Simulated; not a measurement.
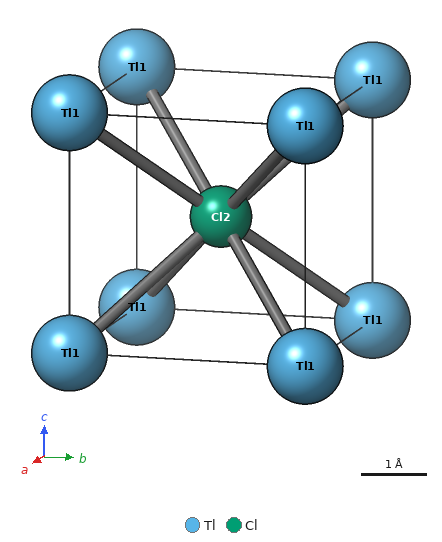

The input geometry (ball-and-stick view of the cell of the calculation, seen slightly off an axis; atoms are numbered from 1 in the order of the input).

## GW calculation of TlCl

System: TlCl (Pm-3m, 2 atoms in the cell).
Method: DFT, HSE06, plane waves, PAW, no spin polarisation (unnamed code).

The structure derives from an entry of the Crystallography Open Database. The geometry comes from this level: r2scan-rvv10. It belongs to a series of runs on one base structure; here: G0W0 settings. Figures and captions count atoms from 1; the log counts them from 0 in places.

## Input
```yaml
crystal:
  lattice:
    - [3.7936346873, 0.0, 0.0]
    - [0.0, 3.7936346873, 0.0]
    - [0.0, 0.0, 3.7936346873]
  atoms:
    - { symbol: Tl, position: [0.0, 0.0, 0.0] }
    - { symbol: Cl, position: [0.5, 0.5, 0.5] }
kpoints:
  mp_grid: { grid: [2, 2, 2] }
hamiltonian:
  xc: hse06
scf:
  occupations: { method: fixed }
gw:
  n_empty_bands: 60
  ecut_chi: 80
  qp_bands: [v1, c1]
  qp_kpoints: band_edges
  screening: { model: godby_needs }
  plasmon_pole_fit_frequency: 5
```

Command:
```bash
dft run input.yaml --threads 4 --pin off --max-ram 3686MiB --backend cpu --events-out ev --progress --plain --runs-dir out
```

## The program's output
```
exact exchange: scf.exx.singularity resolves to wigner_seitz, which cuts the screened interaction at the faces of the exchange supercell's Wigner-Seitz cell, so that each pair interacts once, at the shortest of its separations (the periodic images that this leaves out come, for a point-like exchange hole, to about 0.080 eV on a filled level). The cut falls within the interaction's reach, and what an exchange supercell this small leaves in the energy, the band gaps and, where it is computed, the pressure is not bounded here. The exchange supercell (the smallest cell that an SCF of this deck is solved on times the 2×2×2 mesh of the exchange sum) has its nearest image at L = 7.59 Å, 1.58 times the interaction's range 1/ω = 4.81 Å. A denser mesh of the exchange sum (kpoints.mp_grid; where a k-mesh is refused, the cell repeated along its short axes), shrinks what is left. The k-mesh (kpoints.mp_grid) can leave an error of its own, as it does under a semilocal functional: two runs of this structure under PBE, one on that k-mesh and one on a denser one or on the cell repeated (per cell), show about how large it is in the energy; in a metal the hybrid's can be larger than they show. Converge the k-mesh under the hybrid itself. See scf.exx.q_mesh
Engine: dft, x86_64-unknown-linux-gnu
Pseudopotentials: kind: paw
Pseudopotential: Tl, paw, valence charge 13, recommended cutoff 420 eV (normal), Tl.paw
Pseudopotential: Cl, paw, valence charge 7, recommended cutoff 420 eV (normal), Cl.paw
Functional definition: HSE06
  parameter a = 0.25
  parameter omega = 0.11/bohr
  exchange = pbe_x - a*pbe_x_sr(omega) + a*exact_x_sr(omega)
  correlation = pbe_c
davidson cushion auto → on  (no smearing: the cushion is to keep the highest requested band from converging to the state above it; pin scf.eigensolver.cushion to override)
Crystal: 2 atoms, lattice volume = 54.597 Å³
Basis set: ecut = 420 eV, 1045 PW (Γ)
Bands: 14, of which v1, the nominal top of the filled ones, is band 10 counted from 1 (9 counted from 0)
Symmetry: 48 space group operations
Space group: Pm-3m (ITA 221), of the structure as read, at distance tolerance 3.8e-5 Å
k-points: 4 of 8
Non-local potential: Tl, projectors of the file, l = 0: 2, l = 1: 2, l = 2: 2, l = 3: 1
Non-local potential: Cl, projectors of the file, l = 0: 2, l = 1: 2, l = 2: 2
PAW form: soft (Blöchl's): semilocal exchange-correlation on the pseudo side does not see the compensation charge
PAW frozen core: Tl, regenerated for the run's functional, and the local potential with it (the file was generated under x = pbe(κ = 0.804, μ = 0.2195149727645171), c = pbe(β = 0.06672455060314922))
PAW frozen core: Cl, regenerated for the run's functional, and the local potential with it (the file was generated under x = pbe(κ = 0.804, μ = 0.2195149727645171), c = pbe(β = 0.06672455060314922))
PAW one-centre angular grid: Tl, 590 points (default); XC on 64 Gauss nodes
PAW one-centre angular grid: Cl, 110 points (default); XC on 64 Gauss nodes
Initial density: superposition of atomic densities (neutral atoms: chi_scale 0, normalization atom), corrected by the library's trained network
Initial wavefunctions: pseudopotential atomic-orbital guess
Functional: x = pbe(κ = 0.804, μ = 0.2195149727645171), c = pbe(β = 0.06672455060314922), warm-up for x = pbe(κ = 0.804, μ = 0.2195149727645171) + 0.25 (exact − pbe) at short range (hse, ω = 0.20786987370883472 Å⁻¹), c = pbe(β = 0.06672455060314922); HSE06 as pw.x's `hse` composes it (authors' and Libxc's form: `xc: wpbeh`)
SCF iter   1: F=—  HF=-12525.162780 eV  |F-HF|=—  |Δ(HF+E_count)|=         —  Δρ=4.88e-3  dr2=2.34e-2  ethr=1.77e-3  ⟨swp⟩=9.8  Hψ=257  notcnv=0
preconditioner: auto → none  [insulator: Δε(μ)=1.976 eV  Ē_g=13.602 eV  n_scr=6 (ndim 8)  ℏωp=22.5 eV  f_vac=0.000]
iter 2 solved again at ethr=5.49e-6 eV; its pass at ethr=1.17e-4 eV (dr2=1.10e-3 eV) is discarded
SCF iter   2: F=—  HF=-12525.156417 eV  |F-HF|=—  |Δ(HF+E_count)|=   6.36e-3  Δρ=1.66e-3  dr2=1.10e-3  ethr=5.49e-6  ⟨swp⟩=5.2  Hψ=299  notcnv=0  defer=2
SCF iter   3: F=-12525.156588 eV  HF=-12525.156472 eV  |F-HF|=1.16e-4  |Δ(HF+E_count)|=   5.42e-5  Δρ=7.75e-4  dr2=2.26e-4  ethr=5.49e-6  ⟨swp⟩=3.0  Hψ=136  notcnv=0
SCF 1 stopped early in 3 iterations: F = -12525.156588 eV  dr2 = 2.26e-4
  greatest PAW one-centre occupation: 0.967 electrons in one spin orbital (limit 2), on the Tl atom at site 0 (counted from 0), in its partial waves of l = 2
Initial density: handed on by an earlier stage of this run
Initial wavefunctions: those handed on with the density
Functional: x = pbe(κ = 0.804, μ = 0.2195149727645171) + 0.25 (exact − pbe) at short range (hse, ω = 0.20786987370883472 Å⁻¹), c = pbe(β = 0.06672455060314922); HSE06 as pw.x's `hse` composes it (authors' and Libxc's form: `xc: wpbeh`)
Exchange kernel: α = 0.2500, screened, ω = 0.2079 Å⁻¹, Wigner–Seitz truncation, v(0) = 744.2994 eV·Å³, q-mesh 2×2×2, nearest image of the exchange supercell L = 7.59 Å, pair-density grid 18×18×18, without the augmentation charges, whose exchange is taken in its separable form by FFT convolution over the k-point mesh (sized by the pseudopotential files, 25×25×25 at the most), smooth part of the exact exchange by density-matrix convolution
Frozen-core exchange: fock
SCF iter   1: F=—  HF=-12529.345085 eV  |F-HF|=—  |Δ(HF+E_count)|=         —  Δρ=4.97e-3  dr2=1.40e-2  ethr=1.13e-5  ⟨swp⟩=6.2  Hψ=253  notcnv=0
preconditioner: auto → none  [insulator: Δε(μ)=2.756 eV  Ē_g=15.530 eV  n_scr=6 (ndim 8)  ℏωp=22.5 eV  f_vac=0.000]
SCF iter   2: F=—  HF=-12529.340111 eV  |F-HF|=—  |Δ(HF+E_count)|=   4.97e-3  Δρ=1.47e-3  dr2=1.31e-3  ethr=1.13e-5  ⟨swp⟩=3.0  Hψ=179  notcnv=0
SCF iter   3: F=—  HF=-12529.343487 eV  |F-HF|=—  |Δ(HF+E_count)|=   3.38e-3  Δρ=7.89e-4  dr2=3.00e-4  ethr=4.78e-6  ⟨swp⟩=3.0  Hψ=158  notcnv=0
SCF iter   4: F=—  HF=-12529.343386 eV  |F-HF|=—  |Δ(HF+E_count)|=   1.02e-4  Δρ=1.08e-4  dr2=6.19e-6  ethr=1.43e-6  ⟨swp⟩=3.0  Hψ=139  notcnv=0
SCF iter   5: F=-12529.343387 eV  HF=-12529.343387 eV  |F-HF|=1.29e-8  |Δ(HF+E_count)|=   1.29e-6  Δρ=1.91e-5  dr2=1.54e-6  ethr=2.39e-8  ⟨swp⟩=4.0  Hψ=178  notcnv=0
SCF 2 stopped early in 5 iterations: F = -12529.343387 eV  dr2 = 1.54e-6
  greatest PAW one-centre occupation: 0.970 electrons in one spin orbital (limit 2), on the Tl atom at site 0 (counted from 0), in its partial waves of l = 2
hybrid outer 1: dexx = +3.787e-3 eV, tail = 8.32e-6 eV
Exchange kernel: α = 0.2500, screened, ω = 0.2079 Å⁻¹, Wigner–Seitz truncation, v(0) = 744.2994 eV·Å³, q-mesh 2×2×2, nearest image of the exchange supercell L = 7.59 Å, pair-density grid 18×18×18, without the augmentation charges, whose exchange is taken in its separable form by FFT convolution over the k-point mesh (sized by the pseudopotential files, 25×25×25 at the most), smooth part of the exact exchange by density-matrix convolution
Frozen-core exchange: fock
SCF iter   1: F=—  HF=-12529.343283 eV  |F-HF|=—  |Δ(HF+E_count)|=         —  Δρ=2.71e-5  dr2=4.87e-7  ethr=2.08e-7  ⟨swp⟩=2.0  Hψ=128  notcnv=0
preconditioner: auto → none  [insulator: Δε(μ)=2.734 eV  Ē_g=15.479 eV  n_scr=6 (ndim 8)  ℏωp=22.5 eV  f_vac=0.000]
iter 2 solved again at ethr=1.20e-10 eV; its pass at ethr=2.31e-9 eV (dr2=2.39e-8 eV) is discarded
SCF iter   2: F=-12529.343283 eV  HF=-12529.343283 eV  |F-HF|=1.16e-8  |Δ(HF+E_count)|=   8.43e-8  Δρ=1.05e-5  dr2=2.90e-8  ethr=1.20e-10  ⟨swp⟩=3.2  Hψ=315  notcnv=0
SCF 3 converged in 2 iterations: F = -12529.343283 eV  dr2 = 2.90e-8
```

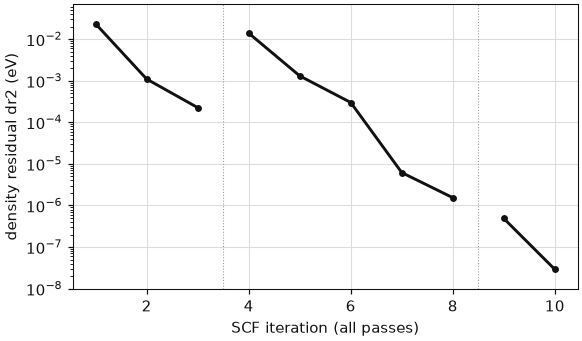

Convergence of the self-consistent field: density residual dr2 against the SCF iteration. The run starts with a semilocal functional; after that each stretch between dotted lines is one SCF of the hybrid functional between two exact rebuilds of the exchange operator by the outer loop. Early passes are stopped at a loose threshold. The passes take 3, 5 and 2 iterations.

```
hybrid outer 2: dexx = +6.736e-8 eV, tail = 6.98e-8 eV, Δε = 2.09e-3 eV (about 2.81e-4 eV left of the loop's levels)
NSCF: frozen V_eff on 4 k-points
Exchange-term sweep: 0 of 4 (spin, k) points
Exchange-term sweep: 1 of 4 (spin, k) points
Exchange-term sweep: 2 of 4 (spin, k) points
Exchange-term sweep: 3 of 4 (spin, k) points
Exchange-term sweep: 4 of 4 (spin, k) points
G₀W₀ screening: q 1/4
G₀W₀ screening: q 2/4
G₀W₀ screening: q 3/4
G₀W₀ screening: q 4/4
G₀W₀ self-energy: k 1/4
G₀W₀ self-energy: k 2/4
G₀W₀ self-energy: k 3/4
G₀W₀ self-energy: k 4/4
hybrid SCF converged: 2 outer / 7 inner (+3 warm-up), last move |dexx| = 6.74e-8 eV, tail = 6.98e-8 eV
Stability not checked: this state was not tested for a lower state beside it, because the functional holds exact exchange (a hybrid, or Hartree-Fock), whose exchange loop this test does not read (fock_operator; see scf.lower_state_search)
Free energy (F): -12529.343283 eV
Frozen-core exchange: fock
Harris-Foulkes:  -12529.343283 eV  (|F-HF|=1.16e-8)
Internal energy: -12529.343283 eV  (E = F + TS)
E sigma→0 (E₀):  -12529.343283 eV
Fermi energy:    5.228643 eV
--- Per-component energies (eV) ---
  E_band       = -59.598090
  E_kinetic    = 495.842670
  E_local      = -1172.351521  (includes V_loc(G=0)·N_el)
  E_nonlocal   = 345.669599
  E_hartree    = 417.305923
  E_xc         = -270.908362
  E_vxc        = -211.931152  (∫ρ·V_xc dr)
  E_exx        = -43.295460  (= α·E_x^exact, valence–valence)
  E_paw        = -10851.109860  (= ΣΔE_a)
  E_vpaw       = -264.851107  (= ΣTr[D̂ρ^β])
  E_aug_tail   = 0.000124  (compensation charges beyond the density's cutoff)
  E_ewald      = -1450.889176
  E_core_change = 0.392779  (= ΣΔE_core)
  E_smearing   = -0.000000  (= −TS)
  E_closure    = -0.000000  (closes the sum)
  Σ components = -12529.343283   (vs F -12529.343283, Δ=0.00e0)
--- Band table (eV) ---
  k-point 0: bands = ["-10.2263", "-6.2019", "-6.2019", "-5.9463", "-5.9463", "-5.9463", "0.3877", "3.1866", "3.1866", "3.1866", "13.8636", "13.8636"]
  k-point 1: bands = ["-9.9201", "-6.1865", "-6.0375", "-6.0375", "-6.0232", "-5.9382", "-0.9635", "3.6784", "3.6784", "5.2286", "7.9630", "12.7136"]
  k-point 2: bands = ["-9.8015", "-6.0974", "-6.0095", "-6.0095", "-5.9482", "-5.8698", "1.5895", "1.5895", "1.6493", "3.7254", "11.0236", "11.0236"]
  k-point 3: bands = ["-9.5602", "-6.1504", "-6.1504", "-6.1504", "-5.8656", "-5.8656", "2.6451", "2.6451", "2.6451", "3.0459", "8.3370", "8.3370"]
  guard bands above this table: 2 of the run's 14 bands. The solve was not asked for them (output.publish_guard_bands: true or output.eigenvalues: true publishes all)
--- G₀W₀: ω_p = 5.0000 eV, 8 q-points, 60 empty bands' worth ---
  eigenvalues of the whole cell's RPA ε∞ on this k-mesh (on a slab, of 1 + 4πα/V) = 9.1459, 9.1459, 9.1459; static W/v taken at q = 0 is 0.109339
  GN-PPA: 16894/68461 pairs with Re ω̃² < 0 across q-mesh
  bands read: the sum over 70 bands ends inside a degenerate multiplet in 1 slot, whose members it reads at an even weight; the widest, k=0: bands 70 to 72 (counted from 1) at 1/3 each
  gw.qp_kpoints: band_edges: 4 of 4 stored k-points solved, in 1 pass; an edge of the gap read off the rows below is read off those points alone
    ik  band        ε_KS         Σx   Σc(E_QP)       V_xc       Z   E_QP_lin       E_QP  E_QP is
     0    10      3.1866   -20.4611     3.7660   -16.8786  0.7276     3.3695     3.3700  root
     0    11     13.8636    -4.8285    -4.2543    -9.0865  0.7694    13.8673    13.8673  root
     1    10      5.2286   -20.2314     2.4686   -17.8783  0.7565     5.3441     5.3443  root
     1    11      7.9630    -6.3276    -3.5756   -10.1102  0.7828     8.1706     8.1701  root
     2    10      3.7254   -21.2311     3.7691   -17.6714  0.7298     3.9342     3.9349  root
     2    11     11.0236    -8.4706    -3.7379   -12.5575  0.7662    11.3742    11.3727  root
     3    10      3.0459   -17.8705     1.7860   -15.8785  0.7725     2.8394     2.8399  root
     3    11      8.3370    -5.7448    -3.5224    -9.4812  0.7843     8.5514     8.5509  root
```

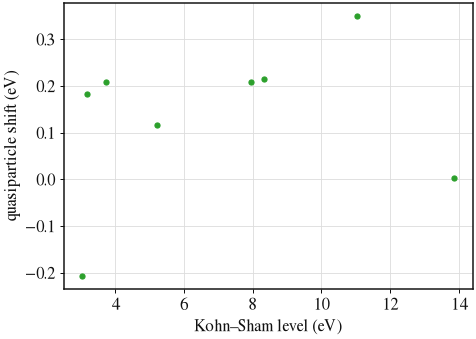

Quasiparticle corrections (linearised) against the Kohn–Sham levels, for the bands and k-points computed. On this mesh the gap goes from 2.73 to 2.83 eV.

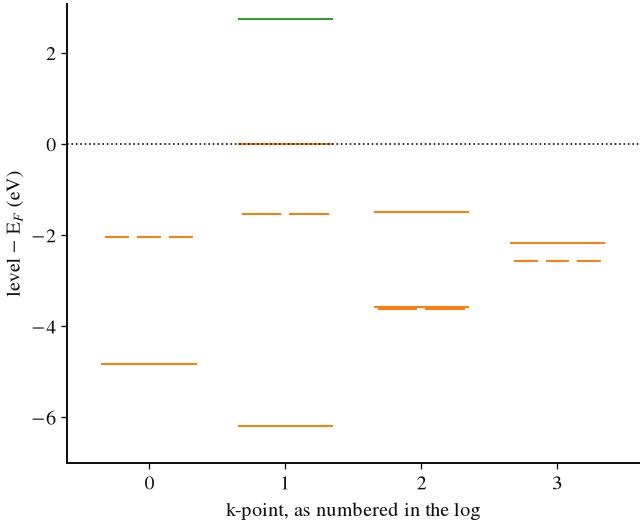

Kohn–Sham levels near the Fermi level (dotted) at the few k-points that the log prints; levels within 0.02 eV of each other stand side by side. Among these points the highest filled and lowest empty levels are 2.73 eV apart, which is the gap on the mesh.

## Summary

```csv
quantity,value
outcome,converged
space group (tolerance 0.01 Å),Pm-3m (221)
electrons treated,20
free energy,−12529.3433 eV
Fermi energy,5.229 eV
gap on the k-point mesh,2.73 eV
quasiparticle gap on the mesh,2.83 eV
hardware,"4 threads of Intel Xeon @ 2.50GHz (Skylake/Cascade Lake), 189 GiB of memory available, shared host"
wall time,41 s (CPU time 30 s)
peak memory,0.43 GiB
```

## Notes

Settings noted for this run: G0W0 settings. The GW levels are not extrapolated in basis or mesh. The program warns: the mesh for exact exchange is coarse. Spin–orbit coupling is left out, which matters for Tl. The k-point mesh may be coarse for a cell of this size, so the results may not be converged.
